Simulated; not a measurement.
Here is a crystal structure:

```
Zr Se
1.0
     3.79800    0.00000    0.00000
    -1.89900    3.28916    0.00000
     0.00000    0.00000    6.50160
Zr Se
1 2
Direct
  0.00000 0.00000 0.00000
  0.33333 0.66667 0.25000
  0.66667 0.33333 0.75000
```

### Give a crystallographic description of this input.

The structure is one of ZrSe2. The structure has P-3m1 (No. 164) symmetry and a primitive hexagonal lattice. The structure type is cadmium iodide (CdI₂, 1T) type. In the cell are 1 Zr, 2 Se, which makes 1 formula unit. The polyhedra are ZrSe6 octahedra; they share edges. Each Zr atom is coordinated by six Se in an octahedral arrangement at 2.73 Å. Se bonds to three Zr in a trigonal pyramidal arrangement at 2.73 Å. Some metal-metal contacts may not be counted. The contacts within bonding distance build ZrSe2 layers parallel to (001).

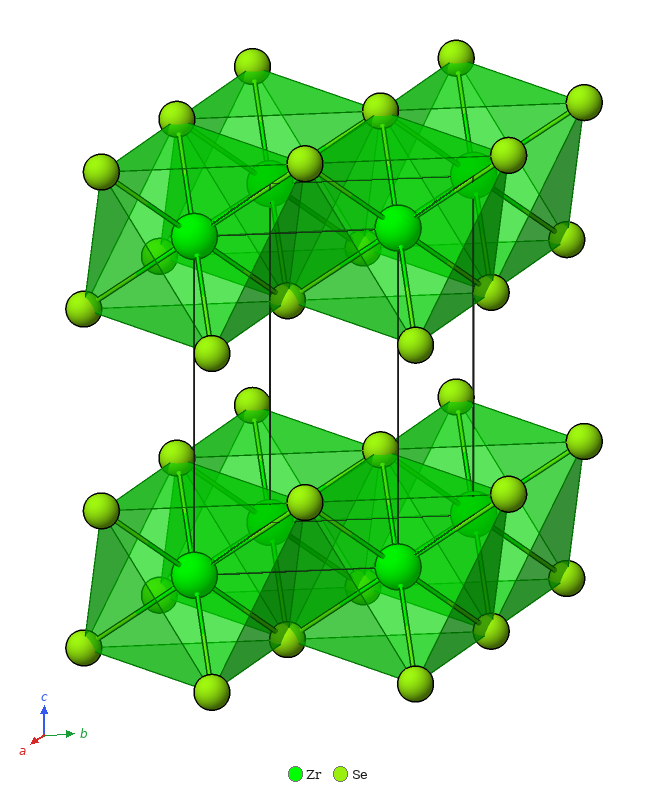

The image is a polyhedral drawing of a crystal, viewed slightly off an axis. Lines trace the edges of the conventional unit cell. A few atoms beyond the faces are included.

The structure comes from a structure as deposited in the Crystallography Open Database. The cell was then strained or its atoms displaced on purpose. A calculation with the program used it as input.

The r2SCAN single point behind this (3 atoms in its input) needed 9.2 s on one thread (processor not recorded). The command was `dft run input.yaml --threads 1 --pin off --max-ram 1228MiB --backend cpu --events-out ev --progress --plain --runs-dir out`. The program was a development build.
